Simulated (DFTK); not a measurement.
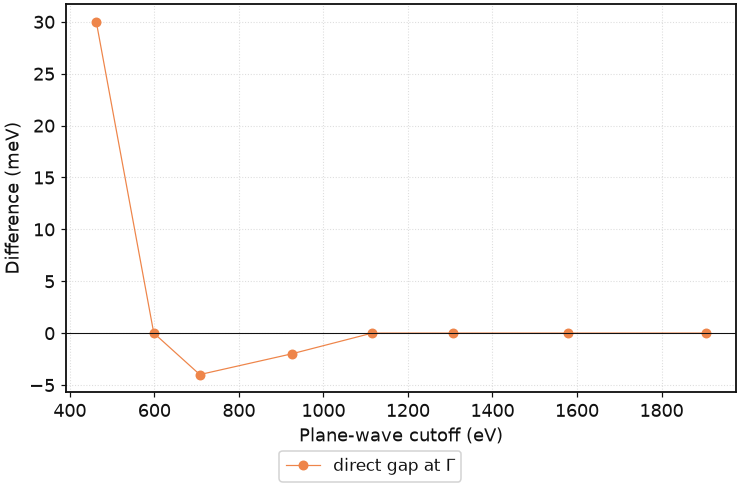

Gaps of rocksalt KI, space group Fm-3m (No. 225), 2 atoms in the primitive cell (cubic a = 7.066 Å) as the plane-wave cutoff is raised, all else fixed. The plot shows differences from the last run. Method: LDA, cp2k.nc.sr.lda.v0_1.semicore.gth (LDA, GTH), collinear spin, ferromagnetic start that ends with little or no moment, no spin-orbit coupling, 3×3×3 k mesh, Fermi-Dirac smearing of 0.1 eV (DFTK 0.8.2).

Question: Which plane-wave cutoff is enough for 10 meV?

Answer: The direct gap at Γ starts +30 meV from the last run and stays within 10 meV of it from 598.6 eV on. The approach isn't monotonic.

| plane-wave cutoff | direct gap at Γ (eV) |
| --- | --- |
| 462.6 eV | 3.642 |
| 598.6 eV | 3.612 |
| 707.5 eV | 3.608 |
| 925.2 eV | 3.610 |
| 1116 eV | 3.612 |
| 1306 eV | 3.612 |
| 1578 eV | 3.612 |
| 1905 eV | 3.612 |

The k mesh is coarse (spacing up to 0.51 Å⁻¹), so the values aren't converged. Spin-orbit coupling is left out, which matters for I. LDA, GGA and most meta-GGA functionals understate gaps.

Timing: 8 timed runs behind this needed 30 s to 2.3 min of wall time each (median 68 s), on one thread of Intel Xeon Platinum 8488C (Sapphire Rapids). Launch command: `julia --threads=1 run.jl`. The hosts were shared with other jobs, which can slow a run.
